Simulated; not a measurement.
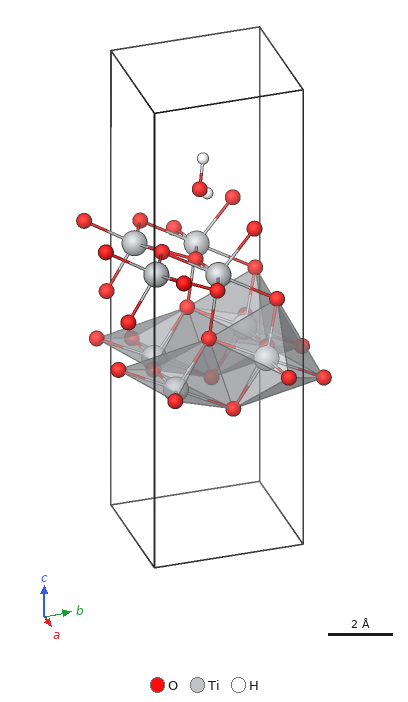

The structure as given in the input (polyhedral view of the cell of the calculation, with the vacuum cut short, seen slightly off an axis; polyhedra are completed across the faces of the cell). An atom can appear more than once, as a periodic image.

## Geometry relaxation of Ti8H2O17 (part 1 of 3)

Ti8H2O17 (slab, 27 atoms in the cell), computed with DFT PBE+D3(BJ), scalar-relativistic, plane waves, PAW, no spin polarisation.

The structure derives from an entry of the Crystallography Open Database. The input holds or restrains some coordinates. It belongs to a series of runs on one base structure; here: 1 H2O a cell, tilted, over a hollow Ti-O-O site.

**Input file**
```yaml
crystal:
  lattice:
    - [7.5747420722, 0.0, 0.0]
    - [-1.8936855181, 5.1466543507, 0.0]
    - [0.0, 0.0, 25.2243571371]
  atoms:
    - { symbol: O, position: [0.1576574043, 0.6306296174, 0.3171537715] }
    - { symbol: O, position: [0.6576574043, 0.6306296174, 0.3171537715] }
    - { symbol: Ti, position: [0.067691746, 0.270766984, 0.3462082272] }
    - { symbol: Ti, position: [0.567691746, 0.270766984, 0.3462082272] }
    - { symbol: O, position: [0.2995803408, 0.1983213634, 0.3520573148] }
    - { symbol: O, position: [0.7995803408, 0.1983213634, 0.3520573148] }
    - { symbol: O, position: [0.4777260876, 0.9109043506, 0.3752626829] }
    - { symbol: O, position: [0.9777260876, 0.9109043506, 0.3752626829] }
    - { symbol: Ti, position: [0.2096146825, 0.83845873, 0.3811117705] }
    - { symbol: Ti, position: [0.7096146825, 0.83845873, 0.3811117705] }
    - { symbol: O, position: [0.1196490241, 0.4785960966, 0.4101662261] }
    - { symbol: O, position: [0.6196490241, 0.4785960966, 0.4101662261] }
    - { symbol: O, position: [0.2261951121, 0.904678876, 0.4576782583] }
    - { symbol: O, position: [0.7261951121, 0.904678876, 0.4576782583] }
    - { symbol: Ti, position: [0.1342668578, 0.5370974873, 0.4927269501] }
    - { symbol: Ti, position: [0.6342668578, 0.5370974873, 0.4927269501] }
    - { symbol: O, position: [0.365739566, 0.4629664819, 0.4934587568] }
    - { symbol: O, position: [0.865739566, 0.4629664819, 0.4934587568] }
    - { symbol: O, position: [0.546010683, 0.1840281998, 0.5263922483] }
    - { symbol: O, position: [0.046010683, 0.1840281998, 0.5263922483] }
    - { symbol: Ti, position: [0.2699402654, 0.079701281, 0.5183956419] }
    - { symbol: Ti, position: [0.7699402654, 0.079701281, 0.5183956419] }
    - { symbol: O, position: [0.1908872942, 0.7636403042, 0.5508136666] }
    - { symbol: O, position: [0.6908872942, 0.7636403042, 0.5508136666] }
    - { symbol: O, position: [0.4735946522, 0.4587052514, 0.5939465795] }
    - { symbol: H, position: [0.3839049513, 0.5356606298, 0.5789610638] }
    - { symbol: H, position: [0.4673397442, 0.4823423228, 0.6327384502] }
basis:
  ecutwfc: 420
kpoints:
  mp_grid: { grid: [2, 3, 1] }
hamiltonian:
  xc: pbe
  dispersion: d3bj
scf:
  occupations: { method: gaussian, width: 0.05 }
output:
  forces: true
  eigenvalues: true
  write_density: true
  write_potential: true
  elf: true
  volumetric_format: npy
relax:
  adjacent_minimum: "off"
  f_tol: 0.04
  max_steps: 100
  constraints: [{ sites: [0, 1, 2, 3, 4, 5, 6, 7, 8, 9, 10, 11] }]
efield:
  axis: 3
  dipole_correction: true
  ramp_width: 0.04
```

Hardware: 8 threads of Intel Xeon @ 2.50GHz (Skylake/Cascade Lake), 192 GiB of memory available, shared host.

Command:
```bash
dft run input.yaml --threads 8 --pin off --max-ram 20480MiB --backend cpu --events-out ev --progress --plain --runs-dir out
```

**Output**
```
Engine: dft, x86_64-unknown-linux-gnu
Pseudopotentials: kind: paw
Pseudopotential: O, paw, valence charge 6, recommended cutoff 420 eV (normal), O.paw
Pseudopotential: Ti, paw, valence charge 12, recommended cutoff 420 eV (normal), Ti.paw
Pseudopotential: H, paw, valence charge 1, recommended cutoff 420 eV (normal), H.paw
Functional definition: PBE
  parameter kappa = 0.804
  parameter beta = 0.06672455060314922
  exchange = pbe_x(kappa = kappa, mu = beta*pi^2/3)
  correlation = pbe_c(beta = beta)
Crystal: 27 atoms, lattice volume = 983.361 Å³
Basis set: ecut = 420 eV, 19189 PW (Γ), exchange–correlation on 108×80×360 points (8 copies of the dense FFT grid, shifted against one another)
Bands: 127, of which v1, the nominal top of the filled ones, is band 100 counted from 1 (99 counted from 0)
Symmetry: 1 space group operations
Space group: P1 (ITA 1), of the structure as read, at distance tolerance 9.9e-5 Å
k-points: 4 of 6 (time reversal used)
Non-local potential: O, projectors of the file, l = 0: 2, l = 1: 2, l = 2: 1
Non-local potential: Ti, projectors of the file, l = 0: 3, l = 1: 2, l = 2: 3, l = 3: 1
Non-local potential: H, projectors of the file, l = 0: 2, l = 1: 1
PAW form: soft (Blöchl's): semilocal exchange-correlation on the pseudo side does not see the compensation charge
PAW one-centre angular grid: O, 110 points (default); XC on 64 Gauss nodes
PAW one-centre angular grid: Ti, 590 points (default); XC on 64 Gauss nodes
PAW one-centre angular grid: H, 110 points (default); XC on 64 Gauss nodes
Initial density: superposition of atomic densities (neutral atoms: chi_scale 0, normalization atom), corrected by the library's trained network
Initial wavefunctions: pseudopotential atomic-orbital guess
Functional: x = pbe(κ = 0.804, μ = 0.2195149727645171), c = pbe(β = 0.06672455060314922)
SCF iter   1: F=—  HF=-29708.367492 eV  |F-HF|=—  |Δ(HF+E_count)|=         —  Δρ=3.13e-3  dr2=9.22e-2  ethr=1.77e-3  p=0.203 e·Å  D=3.73e-2 V/Å  ΔV_dip=-0.94 eV  dr2_dipole=2.04e-3  V_vac-E_F(+/−)=4.77/5.71 eV  ⟨swp⟩=5.8  Hψ=1991  notcnv=0  defer=2
efield: sawtooth ramp at fractional position 0.9549 (placed from the atoms, in the widest stretch of the axis that holds none; the zero of the levels goes with the place), width 0.0400; the density the first Hamiltonian is built on has a dipole p = 0.203 e·Å; the dipole correction subtracts the counter field D = 3.73e-2 V/Å, which shifts the + side's vacuum level by -0.94 eV against the − side's; the planar-averaged density in the ramp window peaks in size at 4.4e-6 e/Å³
preconditioner: auto → Resta (q_TF=auto, 2.092 Å⁻¹)  ε∞=3.1  [insulator: Δε(μ)=2.025 eV  Ē_g=9.606 eV  σ=0.050 eV  W_gap=1.00  n_scr=152 (ndim 8)  ℏωp=13.8 eV  f_vac=0.669  D(μ)=0.00/eV (n_scr^D=0)  ε∞_Penn≈3.1  vacuum switching on, ρ_ref=6.7e-3 e/Å³]
SCF iter   2: F=—  HF=-29708.378489 eV  |F-HF|=—  |Δ(HF+E_count)|=   1.10e-2  Δρ=2.61e-3  dr2=7.05e-2  ethr=4.61e-5  p=0.183 e·Å  D=3.36e-2 V/Å  ΔV_dip=-0.85 eV  dr2_dipole=2.17e-3  V_vac-E_F(+/−)=4.81/5.66 eV  ⟨swp⟩=2.0  Hψ=893  notcnv=0  defer=75
SCF iter   3: F=—  HF=-29708.370305 eV  |F-HF|=—  |Δ(HF+E_count)|=   8.18e-3  Δρ=1.07e-3  dr2=7.60e-3  ethr=3.53e-5  p=0.199 e·Å  D=3.66e-2 V/Å  ΔV_dip=-0.92 eV  dr2_dipole=9.49e-5  V_vac-E_F(+/−)=4.77/5.70 eV  ⟨swp⟩=2.0  Hψ=678  notcnv=0  defer=75
SCF iter   4: F=—  HF=-29708.372820 eV  |F-HF|=—  |Δ(HF+E_count)|=   2.52e-3  Δρ=6.34e-4  dr2=3.97e-3  ethr=3.80e-6  p=0.199 e·Å  D=3.66e-2 V/Å  ΔV_dip=-0.92 eV  dr2_dipole=7.33e-7  V_vac-E_F(+/−)=4.77/5.69 eV  ⟨swp⟩=2.0  Hψ=720  notcnv=0  defer=42
SCF iter   5: F=—  HF=-29708.372800 eV  |F-HF|=—  |Δ(HF+E_count)|=   2.03e-5  Δρ=1.40e-4  dr2=1.54e-4  ethr=1.99e-6  p=0.200 e·Å  D=3.69e-2 V/Å  ΔV_dip=-0.93 eV  dr2_dipole=1.10e-6  V_vac-E_F(+/−)=4.76/5.69 eV  ⟨swp⟩=2.0  Hψ=644  notcnv=0  defer=42
SCF iter   6: F=—  HF=-29708.372867 eV  |F-HF|=—  |Δ(HF+E_count)|=   6.68e-5  Δρ=7.72e-5  dr2=4.36e-5  ethr=7.70e-8  p=0.201 e·Å  D=3.70e-2 V/Å  ΔV_dip=-0.93 eV  dr2_dipole=3.26e-8  V_vac-E_F(+/−)=4.76/5.69 eV  ⟨swp⟩=2.8  Hψ=648  notcnv=0  defer=42
SCF iter   7: F=-29708.372882 eV  HF=-29708.372885 eV  |F-HF|=2.81e-6  |Δ(HF+E_count)|=   1.84e-5  Δρ=4.18e-5  dr2=1.52e-5  ethr=2.00e-8  p=0.202 e·Å  D=3.71e-2 V/Å  ΔV_dip=-0.94 eV  dr2_dipole=2.58e-10  V_vac-E_F(+/−)=4.76/5.69 eV  ⟨swp⟩=19.2  Hψ=5113  notcnv=0
SCF 1 converged in 7 iterations: F = -29708.372882 eV  dr2 = 1.52e-5
  greatest PAW one-centre occupation: 0.999 electrons in one spin orbital (limit 2), on the Ti atom at site 9 (counted from 0), in its partial waves of l = 0
relax step   1: F+E_penalty+E_count = -29708.37288220 eV  Δ(F+E_penalty+E_count) = +0.000e0 eV  max|allowed force component| = 2.333e0 eV/Å  Δτ_max = 0.0000 Å  (7 SCF iters, dr2 threshold 4.00e-5 eV, accepted)
Initial density: handed on by an earlier stage of this run
Initial wavefunctions: those handed on with the density
iter 1 solved again at ethr=1.16e-4 eV; its pass at ethr=3.10e-3 eV (dr2=2.32e-1 eV) is discarded
SCF iter   1: F=—  HF=-29709.013202 eV  |F-HF|=—  |Δ(HF+E_count)|=         —  Δρ=7.68e-3  dr2=2.36e-1  ethr=1.16e-4  p=0.202 e·Å  D=3.71e-2 V/Å  ΔV_dip=-0.94 eV  dr2_dipole=2.78e-4  V_vac-E_F(+/−)=4.77/5.70 eV  ⟨swp⟩=2.0  Hψ=1799  notcnv=0  defer=69
efield: sawtooth ramp at fractional position 0.9549 (handed on by an earlier solve), width 0.0400; the density the first Hamiltonian is built on has a dipole p = 0.202 e·Å; the dipole correction subtracts the counter field D = 3.71e-2 V/Å, which shifts the + side's vacuum level by -0.94 eV against the − side's; the planar-averaged density in the ramp window peaks in size at 4.9e-6 e/Å³
preconditioner: auto → Resta (q_TF=auto, 2.092 Å⁻¹)  ε∞=3.1  [insulator: Δε(μ)=2.059 eV  Ē_g=9.624 eV  σ=0.050 eV  W_gap=1.00  n_scr=152 (ndim 8)  ℏωp=13.8 eV  f_vac=0.668  D(μ)=0.00/eV (n_scr^D=0)  ε∞_Penn≈3.1  vacuum switching on, ρ_ref=6.7e-3 e/Å³]
SCF iter   2: F=—  HF=-29708.969165 eV  |F-HF|=—  |Δ(HF+E_count)|=   4.40e-2  Δρ=3.77e-3  dr2=5.31e-2  ethr=1.16e-4  p=0.191 e·Å  D=3.51e-2 V/Å  ΔV_dip=-0.89 eV  dr2_dipole=2.88e-5  V_vac-E_F(+/−)=4.81/5.70 eV  ⟨swp⟩=2.8  Hψ=731  notcnv=0  defer=69
SCF iter   3: F=—  HF=-29708.968786 eV  |F-HF|=—  |Δ(HF+E_count)|=   3.79e-4  Δρ=1.77e-3  dr2=4.04e-2  ethr=2.66e-5  p=0.187 e·Å  D=3.45e-2 V/Å  ΔV_dip=-0.87 eV  dr2_dipole=2.39e-6  V_vac-E_F(+/−)=4.83/5.70 eV  ⟨swp⟩=2.0  Hψ=808  notcnv=0  defer=78
SCF iter   4: F=—  HF=-29708.961950 eV  |F-HF|=—  |Δ(HF+E_count)|=   6.84e-3  Δρ=3.74e-4  dr2=1.18e-3  ethr=2.02e-5  p=0.187 e·Å  D=3.45e-2 V/Å  ΔV_dip=-0.87 eV  dr2_dipole=4.60e-6  V_vac-E_F(+/−)=4.83/5.70 eV  ⟨swp⟩=2.8  Hψ=663  notcnv=0  defer=78
SCF iter   5: F=—  HF=-29708.961952 eV  |F-HF|=—  |Δ(HF+E_count)|=   1.78e-6  Δρ=2.15e-4  dr2=4.96e-4  ethr=5.91e-7  p=0.190 e·Å  D=3.50e-2 V/Å  ΔV_dip=-0.88 eV  dr2_dipole=4.27e-6  V_vac-E_F(+/−)=4.82/5.70 eV  ⟨swp⟩=2.0  Hψ=819  notcnv=0  defer=77
SCF iter   6: F=-29708.961884 eV  HF=-29708.961911 eV  |F-HF|=2.75e-5  |Δ(HF+E_count)|=   4.05e-5  Δρ=7.72e-5  dr2=5.71e-5  ethr=5.00e-8  p=0.190 e·Å  D=3.49e-2 V/Å  ΔV_dip=-0.88 eV  dr2_dipole=7.63e-7  V_vac-E_F(+/−)=4.82/5.70 eV  ⟨swp⟩=18.5  Hψ=4915  notcnv=0
SCF 2 converged in 6 iterations: F = -29708.961884 eV  dr2 = 5.71e-5
relax step   2: F+E_penalty+E_count = -29708.96188378 eV  Δ(F+E_penalty+E_count) = -5.890e-1 eV  max|allowed force component| = 1.782e0 eV/Å  Δτ_max = 0.1947 Å  (6 SCF iters, dr2 threshold 1.00e-4 eV, accepted)
[... from here on the SCF iterations and repeated set-up lines of each step are left out, up to the last step ...]
SCF 3 converged in 6 iterations: F = -29709.194017 eV  dr2 = 7.47e-5
relax step   3: F+E_penalty+E_count = -29709.19401711 eV  Δ(F+E_penalty+E_count) = -2.321e-1 eV  max|allowed force component| = 1.549e0 eV/Å  Δτ_max = 0.1983 Å  (6 SCF iters, dr2 threshold 1.00e-4 eV, accepted)
SCF 4 converged in 7 iterations: F = -29709.362870 eV  dr2 = 7.56e-6
relax step   4: F+E_penalty+E_count = -29709.36286987 eV  Δ(F+E_penalty+E_count) = -1.689e-1 eV  max|allowed force component| = 1.351e0 eV/Å  Δτ_max = 0.1904 Å  (7 SCF iters, dr2 threshold 1.00e-4 eV, accepted)
SCF 5 converged in 7 iterations: F = -29709.497096 eV  dr2 = 7.97e-6
relax step   5: F+E_penalty+E_count = -29709.49709568 eV  Δ(F+E_penalty+E_count) = -1.342e-1 eV  max|allowed force component| = 1.118e0 eV/Å  Δτ_max = 0.2000 Å  (7 SCF iters, dr2 threshold 1.00e-4 eV, accepted)
SCF 6 converged in 6 iterations: F = -29709.613523 eV  dr2 = 7.01e-5
relax step   6: F+E_penalty+E_count = -29709.61352306 eV  Δ(F+E_penalty+E_count) = -1.164e-1 eV  max|allowed force component| = 1.180e0 eV/Å  Δτ_max = 0.1945 Å  (6 SCF iters, dr2 threshold 1.00e-4 eV, accepted)
SCF 7 converged in 7 iterations: F = -29709.721858 eV  dr2 = 1.59e-5
relax step   7: F+E_penalty+E_count = -29709.72185840 eV  Δ(F+E_penalty+E_count) = -1.083e-1 eV  max|allowed force component| = 8.679e-1 eV/Å  Δτ_max = 0.2000 Å  (7 SCF iters, dr2 threshold 1.00e-4 eV, accepted)
SCF 8 converged in 6 iterations: F = -29709.768782 eV  dr2 = 4.19e-5
relax step   8: F+E_penalty+E_count = -29709.76878177 eV  Δ(F+E_penalty+E_count) = -4.692e-2 eV  max|allowed force component| = 8.959e-1 eV/Å  Δτ_max = 0.1364 Å  (6 SCF iters, dr2 threshold 1.00e-4 eV, accepted)
SCF 9 converged in 7 iterations: F = -29709.800386 eV  dr2 = 1.12e-5
relax step   9: F+E_penalty+E_count = -29709.80038563 eV  Δ(F+E_penalty+E_count) = -3.160e-2 eV  max|allowed force component| = 1.606e0 eV/Å  Δτ_max = 0.1953 Å  (7 SCF iters, dr2 threshold 1.00e-4 eV, accepted)
SCF 10 converged in 7 iterations: F = -29709.876821 eV  dr2 = 1.48e-5
relax step  10: F+E_penalty+E_count = -29709.87682104 eV  Δ(F+E_penalty+E_count) = -7.644e-2 eV  max|allowed force component| = 3.997e-1 eV/Å  Δτ_max = 0.2000 Å  (7 SCF iters, dr2 threshold 1.00e-4 eV, accepted)
SCF 11 converged in 8 iterations: F = -29709.879884 eV  dr2 = 2.33e-6
relax step  11: F+E_penalty+E_count = -29709.87988382 eV  Δ(F+E_penalty+E_count) = -3.063e-3 eV  max|allowed force component| = 5.987e-1 eV/Å  Δτ_max = 0.2000 Å  (8 SCF iters, dr2 threshold 9.99e-6 eV, accepted)
SCF 12 converged in 7 iterations: F = -29709.909188 eV  dr2 = 6.36e-6
relax step  12: F+E_penalty+E_count = -29709.90918797 eV  Δ(F+E_penalty+E_count) = -2.930e-2 eV  max|allowed force component| = 1.693e-1 eV/Å  Δτ_max = 0.1084 Å  (7 SCF iters, dr2 threshold 2.24e-5 eV, accepted)
SCF 13 converged in 8 iterations: F = -29709.914691 eV  dr2 = 7.75e-7
relax step  13: F+E_penalty+E_count = -29709.91469061 eV  Δ(F+E_penalty+E_count) = -5.503e-3 eV  max|allowed force component| = 1.530e-1 eV/Å  Δτ_max = 0.0795 Å  (8 SCF iters, dr2 threshold 2.29e-6 eV, accepted)
SCF 14 converged in 7 iterations: F = -29709.918830 eV  dr2 = 1.80e-6
relax step  14: F+E_penalty+E_count = -29709.91882989 eV  Δ(F+E_penalty+E_count) = -4.139e-3 eV  max|allowed force component| = 1.729e-1 eV/Å  Δτ_max = 0.1019 Å  (7 SCF iters, dr2 threshold 1.87e-6 eV, accepted)
SCF 15 converged in 4 iterations: F = -29709.920172 eV  dr2 = 1.95e-5
relax step  15: F+E_penalty+E_count = -29709.92017196 eV  Δ(F+E_penalty+E_count) = -1.342e-3 eV  max|allowed force component| = 8.931e-2 eV/Å  Δτ_max = 0.0268 Å  (4 SCF iters, dr2 threshold 2.44e-5 eV, accepted)
SCF 16 converged in 7 iterations: F = -29709.920862 eV  dr2 = 1.41e-7
relax step  16: F+E_penalty+E_count = -29709.92086202 eV  Δ(F+E_penalty+E_count) = -6.901e-4 eV  max|allowed force component| = 3.000e-2 eV/Å  Δτ_max = 0.0182 Å  (7 SCF iters, dr2 threshold 2.13e-6 eV, accepted)
iter 1 solved again at ethr=8.43e-11 eV; its pass at ethr=3.10e-3 eV (dr2=1.69e-7 eV) is discarded
SCF iter   1: F=—  HF=-29709.920579 eV  |F-HF|=—  |Δ(HF+E_count)|=         —  Δρ=5.25e-6  dr2=1.76e-7  ethr=8.43e-11  p=0.016 e·Å  D=2.86e-3 V/Å  ΔV_dip=-0.07 eV  dr2_dipole=7.43e-10  V_vac-E_F(+/−)=5.61/5.68 eV  ⟨swp⟩=2.2  Hψ=1397  notcnv=0
efield: sawtooth ramp at fractional position 0.9549 (handed on by an earlier solve), width 0.0400; the density the first Hamiltonian is built on has a dipole p = 0.016 e·Å; the dipole correction subtracts the counter field D = 2.86e-3 V/Å, which shifts the + side's vacuum level by -0.07 eV against the − side's; the planar-averaged density in the ramp window peaks in size at 6.6e-6 e/Å³
preconditioner: auto → Resta (q_TF=auto, 2.092 Å⁻¹)  ε∞=3.1  [insulator: Δε(μ)=2.090 eV  Ē_g=9.600 eV  σ=0.050 eV  W_gap=1.00  n_scr=152 (ndim 8)  ℏωp=13.8 eV  f_vac=0.669  D(μ)=0.00/eV (n_scr^D=0)  ε∞_Penn≈3.1  vacuum switching on, ρ_ref=6.7e-3 e/Å³]
SCF iter   2: F=—  HF=-29709.920862 eV  |F-HF|=—  |Δ(HF+E_count)|=   2.83e-4  Δρ=3.45e-6  dr2=1.07e-7  ethr=8.43e-11  p=0.016 e·Å  D=2.87e-3 V/Å  ΔV_dip=-0.07 eV  dr2_dipole=1.18e-10  V_vac-E_F(+/−)=5.61/5.68 eV  ⟨swp⟩=3.0  Hψ=844  notcnv=0
SCF iter   3: F=-29709.920862 eV  HF=-29709.920862 eV  |F-HF|=8.47e-9  |Δ(HF+E_count)|=   7.71e-9  Δρ=2.03e-6  dr2=3.19e-8  ethr=5.00e-11  p=0.016 e·Å  D=2.86e-3 V/Å  ΔV_dip=-0.07 eV  dr2_dipole=2.37e-10  V_vac-E_F(+/−)=5.61/5.68 eV  ⟨swp⟩=9.2  Hψ=3119  notcnv=0
SCF 17 converged in 3 iterations: F = -29709.920862 eV  dr2 = 3.19e-8
relax step  17: F+E_penalty+E_count = -29709.92086206 eV  Δ(F+E_penalty+E_count) = -4.086e-8 eV  max|allowed force component| = 3.006e-2 eV/Å  Δτ_max = 0.0000 Å  (3 SCF iters, accepted)
```

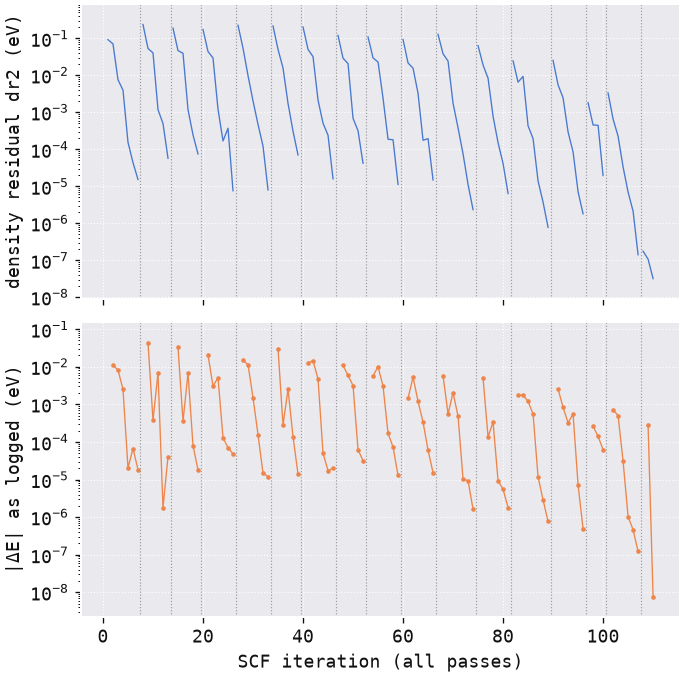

Convergence of the self-consistent field: density residual dr2 and size of the energy change against the SCF iteration. The dotted lines part the SCF passes of the relaxation: geometry steps, rejected trials and re-solves on a re-selected basis. The 17 passes take 3 to 8 iterations each, 110 in all.

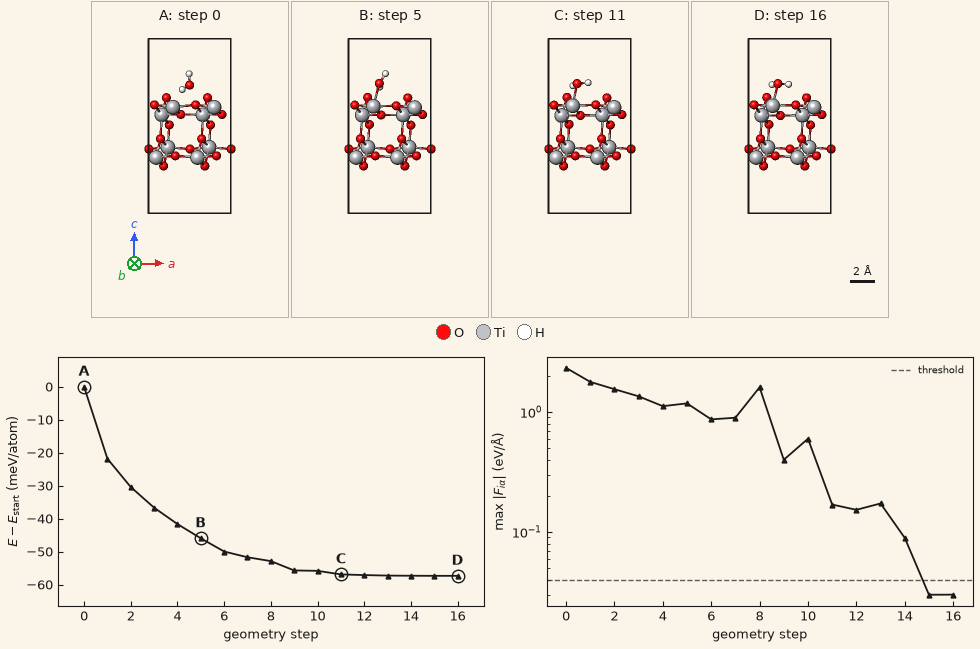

Frames of the restrained relaxation (ball-and-stick view of the cell of the calculation, with the vacuum cut short (origin shifted), along the b axis) above the curves, on which the letters mark them (the first geometry is step 0 here and step 1 in the log).

Run time: the PBE+D3(BJ) relaxation behind this (27 atoms in its input) took 3.6 min of wall time on 8 threads of Intel Xeon Platinum 8259CL (Skylake/Cascade Lake). The machine was shared, so the time is rough. The program was a development build.
